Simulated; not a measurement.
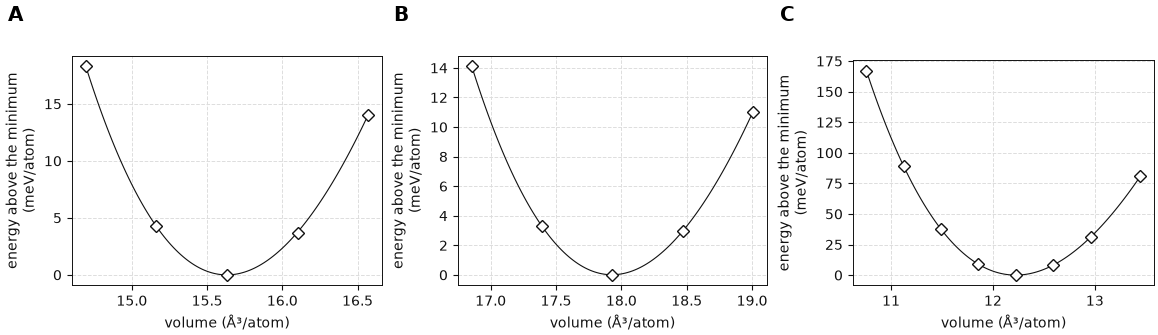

Each panel shows the energy above the minimum against volume for one of these solids: Ga, Cmcm (No. 63); HfC, Fm-3m (No. 225); In₂Ni₃S₂, R-3m (No. 166).

Calculation: third-order Birch-Murnaghan fit to density functional energies at scaled volumes of the given relaxed cell, shape and atoms relaxed at each volume; energies count from the fitted minimum; plane waves with PAW datasets, Γ-centred k mesh. Level: PBEsol, no spin polarisation.

Question: Match the panels to the solids.

Answer: A is In₂Ni₃S₂ (energy above the minimum from 0.0 meV/atom to 18.3 meV/atom, V0 15.63 Å³/atom, B0 90.8 GPa); B is Ga (energy above the minimum from 0.0 meV/atom to 14.1 meV/atom, V0 17.93 Å³/atom, B0 61.6 GPa); C is HfC (energy above the minimum from 0.0 meV/atom to 167.1 meV/atom, V0 12.22 Å³/atom, B0 247 GPa).

For In₂Ni₃S₂, limits of the calculation: no spin polarisation, a magnetic state may lie lower.

Timing: 18 of the runs behind this (inputs of 2 to 7 atoms) needed 4.8 s to 3.8 min of wall time each (median 58 s), on 1 to 4 threads of various AMD EPYC, Arm Neoverse and Intel Xeon processors. The hosts were shared, so the times are rough. The program was a development build.
